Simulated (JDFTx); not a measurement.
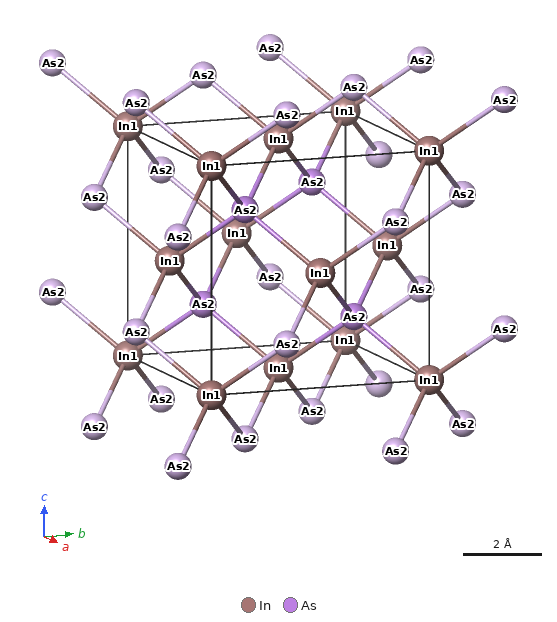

**Figure 1.** The structure (ball-and-stick view of the cell 4 times as large as that of the calculation, set on its symmetry axes, seen slightly off an axis; neighbours outside the cell are drawn fainter; atoms are numbered from 1 in the order of the input). Near neighbours in the crystal (not all of them lie inside the picture): In has 4 As at 2.61 Å; As has 4 In at 2.61 Å.

**Electronic-structure run, with input and output: InAs**

- system: InAs (F-43m, 2 atoms in the cell)
- method: Kohn-Sham DFT of a periodic cell, r2SCAN, SG15-PBE-1.2, no spin polarisation (JDFTx 1.7.0 (patched build))

The structure derives from an entry of the Crystallography Open Database.

## Input
```
include InAs.lattice
coords-type Lattice
include InAs.ionpos

ion-species pseudo/In.upf
ion-species pseudo/As.upf
elec-cutoff 40 320
elec-ex-corr mgga-x-r2scan mgga-c-r2scan
elec-smearing Fermi 0.0018374661
elec-n-bands 15
electronic-minimize nIterations 30 energyDiffThreshold 1e-06
davidson-band-ratio 1.3
forces-output-coords Cartesian
include path.kpoints
symmetries none
fix-electron-density run.$VAR

dump-name bands.$VAR
dump End Ecomponents EigStats BandEigs Kpoints Forces
```

## File InAs.lattice
```
lattice \
    0.0000000000     5.7031934441     5.7031934441 \
    5.7031934441     0.0000000000     5.7031934441 \
    5.7031934441     5.7031934441     0.0000000000
```

## File InAs.ionpos
```
ion In     0.0000000000     0.0000000000     0.0000000000 1
ion As     0.7500000000     0.7500000000     0.7500000000 1
```

## File path.kpoints
```
kpoint +0.0000000000 +0.0000000000 +0.0000000000 0.020000000000
kpoint +0.0714285714 +0.0000000000 +0.0714285714 0.020000000000
kpoint +0.1428571429 +0.0000000000 +0.1428571429 0.020000000000
kpoint +0.2142857143 +0.0000000000 +0.2142857143 0.020000000000
kpoint +0.2857142857 +0.0000000000 +0.2857142857 0.020000000000
kpoint +0.3571428571 +0.0000000000 +0.3571428571 0.020000000000
kpoint +0.4285714286 +0.0000000000 +0.4285714286 0.020000000000
kpoint +0.5000000000 +0.0000000000 +0.5000000000 0.020000000000
kpoint +0.5000000000 +0.0833333333 +0.5833333333 0.020000000000
kpoint +0.5000000000 +0.1666666667 +0.6666666667 0.020000000000
kpoint +0.5000000000 +0.2500000000 +0.7500000000 0.020000000000
kpoint +0.4375000000 +0.3125000000 +0.7500000000 0.020000000000
kpoint +0.3750000000 +0.3750000000 +0.7500000000 0.020000000000
kpoint +0.3281250000 +0.3281250000 +0.6562500000 0.020000000000
kpoint +0.2812500000 +0.2812500000 +0.5625000000 0.020000000000
kpoint +0.2343750000 +0.2343750000 +0.4687500000 0.020000000000
kpoint +0.1875000000 +0.1875000000 +0.3750000000 0.020000000000
kpoint +0.1406250000 +0.1406250000 +0.2812500000 0.020000000000
kpoint +0.0937500000 +0.0937500000 +0.1875000000 0.020000000000
kpoint +0.0468750000 +0.0468750000 +0.0937500000 0.020000000000
kpoint +0.0000000000 +0.0000000000 +0.0000000000 0.020000000000
kpoint +0.0833333333 +0.0833333333 +0.0833333333 0.020000000000
kpoint +0.1666666667 +0.1666666667 +0.1666666667 0.020000000000
kpoint +0.2500000000 +0.2500000000 +0.2500000000 0.020000000000
kpoint +0.3333333333 +0.3333333333 +0.3333333333 0.020000000000
kpoint +0.4166666667 +0.4166666667 +0.4166666667 0.020000000000
kpoint +0.5000000000 +0.5000000000 +0.5000000000 0.020000000000
kpoint +0.5250000000 +0.4500000000 +0.5250000000 0.020000000000
kpoint +0.5500000000 +0.4000000000 +0.5500000000 0.020000000000
kpoint +0.5750000000 +0.3500000000 +0.5750000000 0.020000000000
kpoint +0.6000000000 +0.3000000000 +0.6000000000 0.020000000000
kpoint +0.6250000000 +0.2500000000 +0.6250000000 0.020000000000
kpoint +0.5625000000 +0.2500000000 +0.6875000000 0.020000000000
kpoint +0.5000000000 +0.2500000000 +0.7500000000 0.020000000000
kpoint +0.5000000000 +0.2916666667 +0.7083333333 0.020000000000
kpoint +0.5000000000 +0.3333333333 +0.6666666667 0.020000000000
kpoint +0.5000000000 +0.3750000000 +0.6250000000 0.020000000000
kpoint +0.5000000000 +0.4166666667 +0.5833333333 0.020000000000
kpoint +0.5000000000 +0.4583333333 +0.5416666667 0.020000000000
kpoint +0.5000000000 +0.5000000000 +0.5000000000 0.020000000000
kpoint +0.4791666667 +0.4791666667 +0.5416666667 0.020000000000
kpoint +0.4583333333 +0.4583333333 +0.5833333333 0.020000000000
kpoint +0.4375000000 +0.4375000000 +0.6250000000 0.020000000000
kpoint +0.4166666667 +0.4166666667 +0.6666666667 0.020000000000
kpoint +0.3958333333 +0.3958333333 +0.7083333333 0.020000000000
kpoint +0.3750000000 +0.3750000000 +0.7500000000 0.020000000000
kpoint +0.6250000000 +0.2500000000 +0.6250000000 0.020000000000
kpoint +0.5833333333 +0.1666666667 +0.5833333333 0.020000000000
kpoint +0.5416666667 +0.0833333333 +0.5416666667 0.020000000000
kpoint +0.5000000000 +0.0000000000 +0.5000000000 0.020000000000
```

Launched with:
```bash
jdftx -c 1 -i bands.in -o bands.out
```

## Output
```
*************** JDFTx 1.7.0 (patched build) ***************

Input parsed successfully to the following command list (including defaults):
[... the input with its defaults ...]

---------- Initializing the Grid ----------
R =
[            0      5.70319      5.70319  ]
[      5.70319            0      5.70319  ]
[      5.70319      5.70319            0  ]
unit cell volume = 371.009
G =
[  -0.550848   0.550848   0.550848  ]
[   0.550848  -0.550848   0.550848  ]
[   0.550848   0.550848  -0.550848  ]
Minimum fftbox size, Smin = [  68  68  68  ]
Chosen fftbox size, S = [  70  70  70  ]

---------- Initializing tighter grid for wavefunction operations ----------
R =
[            0      5.70319      5.70319  ]
[      5.70319            0      5.70319  ]
[      5.70319      5.70319            0  ]
unit cell volume = 371.009
G =
[  -0.550848   0.550848   0.550848  ]
[   0.550848  -0.550848   0.550848  ]
[   0.550848   0.550848  -0.550848  ]
Minimum fftbox size, Smin = [  48  48  48  ]
Chosen fftbox size, S = [  48  48  48  ]

---------- Exchange Correlation functional ----------
Initialized LibXC exchange functional 'Re-regularized SCAN exchange by Furness et al'
Initialized LibXC correlation functional 'Re-regularized SCAN correlation by Furness et al'

---------- Setting up pseudopotentials ----------
Width of ionic core gaussian charges (only for fluid interactions / plotting) set to 0

Reading pseudopotential file 'pseudo/In.upf':
  'In' pseudopotential, 'PBE' functional
  Generated using ONCVPSP code by D. R. Hamann
  13 valence electrons, 0 orbitals, 6 projectors, 602 radial grid points, with lMax = 2
  Core radius for overlap checks: 2.64 bohrs.

Reading pseudopotential file 'pseudo/As.upf':
  'As' pseudopotential, 'PBE' functional
  Generated using ONCVPSP code by D. R. Hamann
  5 valence electrons, 0 orbitals, 6 projectors, 602 radial grid points, with lMax = 2
  Core radius for overlap checks: 2.53 bohrs.

Initialized 2 species with 2 total atoms.

Folded 50 k-points by 1x1x1 to 50 k-points.

---------- Setting up k-points, bands, fillings ----------
No reducable k-points.
Computing the number of bands and number of electrons
Calculating initial fillings.
nElectrons:  18.000000   nBands: 15   nStates: 50

----- Setting up reduced wavefunction bases (one per k-point) -----
average nbasis = 4478.580 , ideal nbasis = 4482.995

---------- Setting up ewald sum ----------
Optimum gaussian width for ewald sums = 2.590292 bohr.
Real space sum over 1331 unit cells with max indices [  5  5  5  ]
Reciprocal space sum over 2197 terms with max indices [  6  6  6  ]

---------- Allocating electronic variables ----------
Reading n from file 'run.n' ... done
Reading tau from file 'run.tau' ... done
Initializing wave functions:  (No orbitals for LCAO)  bandwidth-limited random numbers

----------- Band structure minimization -------------
Minimization will be done independently for each quantum number.

---- Minimization of quantum number:     0  [ +0.0000000 +0.0000000 +0.0000000 ]  0.040000000 ----
BandDavidson: Iter:   0  Eband: +0.304507094713875
BandDavidson: Iter:   1  Eband: +0.229141958534628  dEband: -7.536514e-02
BandDavidson: Iter:   2  Eband: +0.133365804362969  dEband: -9.577615e-02
BandDavidson: Iter:   3  Eband: +0.090337219870932  dEband: -4.302858e-02
[... 766 lines of inner loops ...]
BandDavidson: Iter:  11  Eband: +0.086267350079445  dEband: -1.063908e-06
BandDavidson: Iter:  12  Eband: +0.086266905791671  dEband: -4.442878e-07
BandDavidson: Converged (dEband<1.000000e-06)
	FillingsUpdate:  mu: +0.261758460  nElectrons: 18.000000
WARNING: these k-points are no uniform mesh, so that mu and the fillings of partly filled bands are only those of these points: take mu from the calculation that made the density or potential.

Dumping 'bands.eigStats' ...
	eMin: -0.276310 at state 49 ( [ +0.500000 +0.000000 +0.500000 ] spin 0 )
	HOMO: +0.260033 at state 0 ( [ +0.000000 +0.000000 +0.000000 ] spin 0 )
	mu  : +0.261758
	LUMO: +0.291061 at state 19 ( [ +0.046875 +0.046875 +0.093750 ] spin 0 )
	eMax: +0.711772 at state 7 ( [ +0.500000 +0.000000 +0.500000 ] spin 0 )
	HOMO-LUMO gap: +0.031028
	Optical gap  : +0.032318 at state 19 ( [ +0.046875 +0.046875 +0.093750 ] spin 0 )
Done!
```

## Summary

```json
{"quantity": "outcome", "value": "converged"}
{"quantity": "space group (tolerance 0.01 Å)", "value": "F-43m (216)"}
{"quantity": "electrons treated", "value": "18"}
{"quantity": "Fermi energy", "value": "7.112 eV"}
{"quantity": "gap on the band path", "value": "0.00 eV"}
{"quantity": "hardware", "value": "1 thread of Arm Neoverse V1, 24 GiB of memory available, shared host"}
{"quantity": "wall time", "value": "3.4 min"}
{"quantity": "peak memory", "value": "0.14 GiB"}
```

## Remarks

Points of doubt noted for this run: metagga forces on grid.
